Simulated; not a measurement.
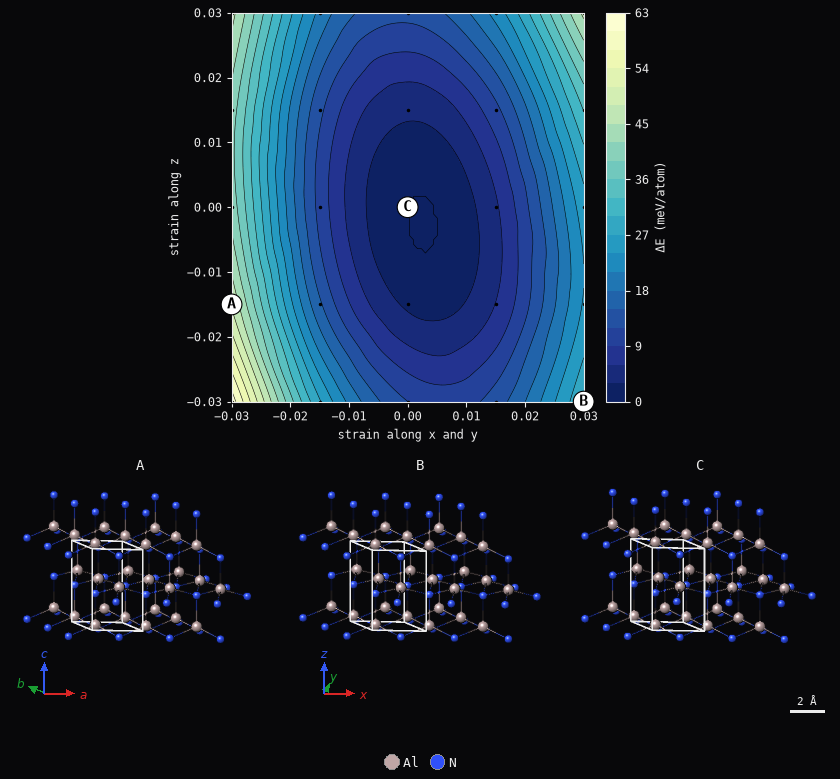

A crystal of AlN (P6_3mc): the cell is strained equally along x and y and separately along z, with the atoms kept at their fractional coordinates. x, y and z are the Cartesian axes of the input. The map is interpolated between the computed points (dots). The lettered frames are marked on it. A ball-and-stick model of the cell of the calculation, repeated 3 × 3 × 1 with one cell outlined, seen slightly off an axis.

Level of theory: DFT PBEsol, scalar-relativistic, plane waves, PAW. Settings: plane-wave cutoff 420 eV; k-point mesh 9 × 9 × 6; occupations gaussian; smearing width 0.05 eV; no spin polarisation. Energies (free energies at the smearing named) are counted from the cell as listed in its source, which wasn't relaxed.

### What does the map show?

In pairs of (strain along x and y; strain along z): the lowest computed point lies at (0.000, 0.000) (0.0 meV/atom), the highest at (−0.030, −0.030) (61.7 meV/atom). The valley is tilted: raising the in-plane strain is made harder by raising the strain along z. Over the ranges scanned the energy rises more along the first axis, the in-plane strain. The pressure runs from −14.6 GPa at (0.030, 0.030) to 22.7 GPa at (−0.030, −0.030). The frames lie at A (−0.030, −0.015): 47.7 meV/atom, B (0.030, −0.030): 29.7 meV/atom, C (0.000, 0.000): 0.0 meV/atom.

Timing: 25 of the runs behind this (PBEsol single point; inputs of 4 atoms) took 1 to 5.1 s of wall time each (median 1.2 s), on one thread of Arm Neoverse V2 (where recorded). Launch command of the longest: `dft run input.yaml --threads 1 --pin off --max-ram 2560MiB --backend cpu --events-out ev --progress --plain --runs-dir out`. Some hosts were shared, and the program was a development build.
